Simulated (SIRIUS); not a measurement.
## Energy of Mg along an even scaling of the cell

System: Mg (I4/mmm, 1 atom in the cell).
Method: Kohn-Sham DFT of a periodic cell, PBE, dojo-sr-pbe-0.4.1-standard, no spin polarisation (SIRIUS 7.12.0).

The 7 runs differ only in the geometry, by an even scaling of the cell at fixed fractional positions. The structure derives from a Materials Project entry.

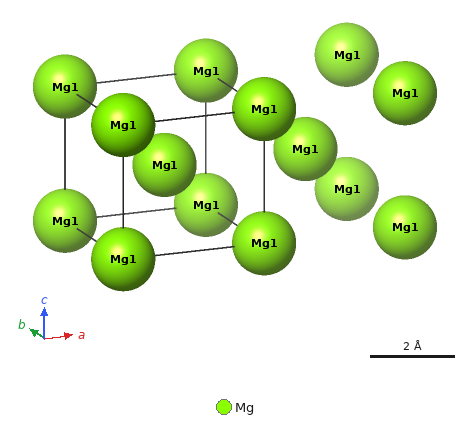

Figure 1. The structure of run 4 (spheres-only view of the cell 2 times as large as that of the calculation, set on its symmetry axes, repeated 2 × 1 × 1, seen slightly off an axis; atoms are numbered from 1 in the order of the input).

### Input of run 4
```
{
  "control": {
    "processing_unit": "cpu",
    "verbosity": 2,
    "num_bands_to_print": 11,
    "print_forces": true,
    "print_stress": true
  },
  "parameters": {
    "electronic_structure_method": "pseudopotential",
    "xc_functionals": ["XC_GGA_X_PBE", "XC_GGA_C_PBE"],
    "gk_cutoff": 9.2,
    "pw_cutoff": 18.4,
    "ngridk": [11, 11, 11],
    "shiftk": [0, 0, 0],
    "smearing": "fermi_dirac",
    "smearing_width": 0.0018374661,
    "num_bands": 11,
    "num_mag_dims": 0,
    "num_dft_iter": 100,
    "energy_tol": 1e-08,
    "density_tol": 1e-06
  },
  "iterative_solver": {
    "type": "davidson",
    "min_tolerance": 1e-10
  },
  "mixer": {
    "type": "anderson",
    "beta": 0.7,
    "max_history": 8
  },
  "settings": {
    "tol_ne": 1e-10
  },
  "unit_cell": {
    "lattice_vectors": [
      [-0.593736040043, 0.593736040043, 0.543097624289],
      [0.593736040043, -0.593736040043, 0.543097624289],
      [0.593736040043, 0.593736040043, -0.543097624289]
    ],
    "lattice_vectors_scale": 5.8435417657,
    "atom_coordinate_units": "lattice",
    "atom_types": ["Mg"],
    "atom_files": {
      "Mg": "Mg.json"
    },
    "atoms": {
      "Mg": [
        [0.0, 0.0, 0.0]
      ]
    }
  }
}
```

Command:
```bash
upf_to_json Mg.upf
OMP_NUM_THREADS=1 sirius.scf --input=sirius.json --output=out.json --task=0
```

Lattice vectors (Å) and fractional positions of run 4:
```
  -1.835992    1.835992    1.679404
   1.835992   -1.835992    1.679404
   1.835992    1.835992   -1.679404
Mg  0.000000  0.000000  0.000000
```

Run 2 has the same physical settings and fractional positions; its lattice vectors (Å) are:
```
  -1.811178    1.811178    1.656707
   1.811178   -1.811178    1.656707
   1.811178    1.811178   -1.656707
```

### Results, with one run withheld

```csv
run,volume per atom (Å³),"free energy per atom, from the lowest run given (meV)",pressure (GPa)
1,21.286,16.58,3.24
2,21.738,?,?
3,22.191,3.52,1.40
4,22.644,0.74,0.61
5,23.097,0.00,−0.11
6,23.550,1.19,−0.76
7,24.003,4.13,−1.35
```

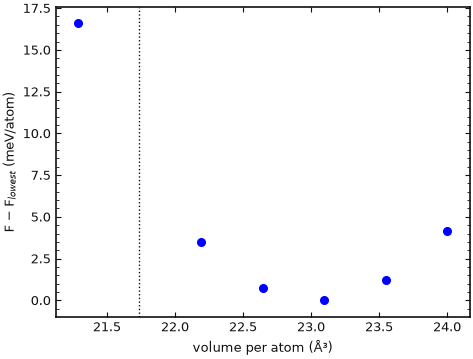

Figure 2. Free energy per atom of the runs given; the dotted line marks run 2.

What should run 2 give?

A cubic polynomial in V^(−2/3) (the Birch–Murnaghan form), fitted to the 6 runs given, misses them by at most 0.03 meV per atom. With x = V^(−2/3) − 0.12449 Å⁻², it reads F = 0.31753 + 704.56 x + 3.7126e+05 x² + 7.6736e+05 x³ (meV per atom). At run 2 it gives 8.75 meV per atom, and the run itself gives 8.75. The slope of the fit gives a pressure −dF/dV of 2.29 GPa there, and the run prints 2.27 GPa. The fit has its minimum at 23.030 Å³ per atom, where V d²F/dV² gives 34.8 GPa. Cell shape and fractional positions are held, so this is the stiffness under even scaling; the relaxed bulk modulus wasn't computed.

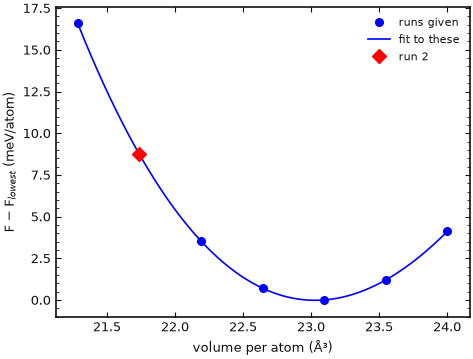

Figure 3. The fit and the withheld run.

### Some lines of the output (run 2)
```
[...]
[find] Free energy (E-TS)             :     -59.39491554 (Ha),    -118.78983108 (Ry)
[find] Efermi                         :       0.22453226
[find] Total energy                   :     -59.39478779 (Ha),    -118.78957558 (Ry)
[find] Free energy (E-TS)             :     -59.39491713 (Ha),    -118.78983426 (Ry)
[find] Efermi                         :       0.22454340
[find] Total energy                   :     -59.39478787 (Ha),    -118.78957574 (Ry)
[find] Free energy (E-TS)             :     -59.39491721 (Ha),    -118.78983442 (Ry)
[find] Efermi                         :       0.22454715
[find] Total energy                   :     -59.39478787 (Ha),    -118.78957575 (Ry)
[find] Free energy (E-TS)             :     -59.39491722 (Ha),    -118.78983444 (Ry)
[find] Efermi                         :       0.22454910
[find] Total energy                   :     -59.39478788 (Ha),    -118.78957575 (Ry)
[find] Efermi                         :       0.22454885
[find] Efermi                         :       0.22454890
```

Run times: 7 timed runs behind this (PBE single point) took 29 to 43 s of wall time each (median 32 s), on one thread of Intel Xeon Platinum 8375C (Ice Lake). The hosts were shared, so the times are rough.
